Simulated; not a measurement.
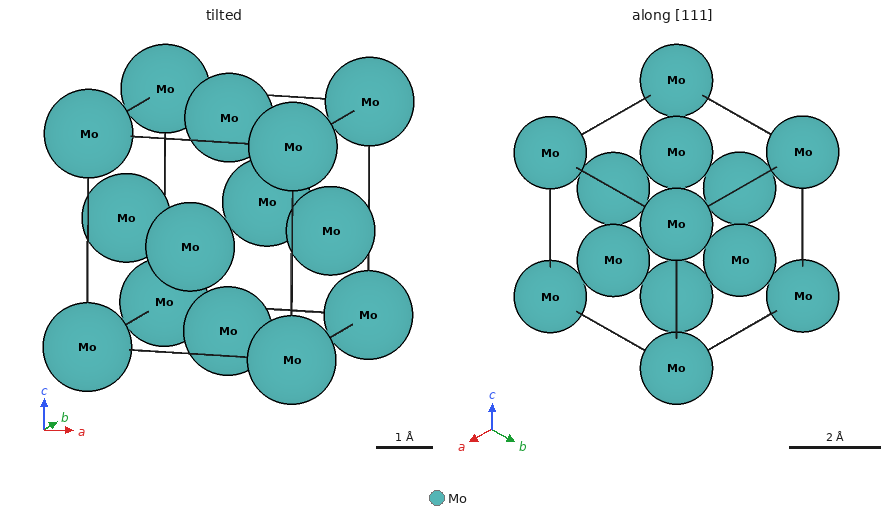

This spheres-only model is shown slightly off an axis and along [111]. Lines trace the edges of the drawn cell (a repeat of the simulation cell). Cell: a = 3.946 Å, b = 3.912 Å, c = 3.936 Å, α = 89.09°, β = 88.83°, γ = 90.17°.

The element is molybdenum. Strictly the space group is P-1 (No. 2, within 0.01 Å). It is a distorted form of a face-centred cubic structure, space group Fm-3m (No. 225) within 0.25 Å: face-centred cubic (Cu type). The cell holds four atoms. The coordination shell of Mo holds twelve Mo in a cuboctahedral arrangement at about 2.8 Å.

Its origin is a structure as deposited in the Crystallography Open Database. The cell was then strained or its atoms displaced on purpose. A calculation with the program used it as input.

At this level of theory the cell isn't at rest (compressed, at 15 GPa), so its distances can differ from those at equilibrium, the more so the softer the solid.

The PBE single point behind this needed 15 s of wall time on one thread (processor not recorded). The program was a development build.
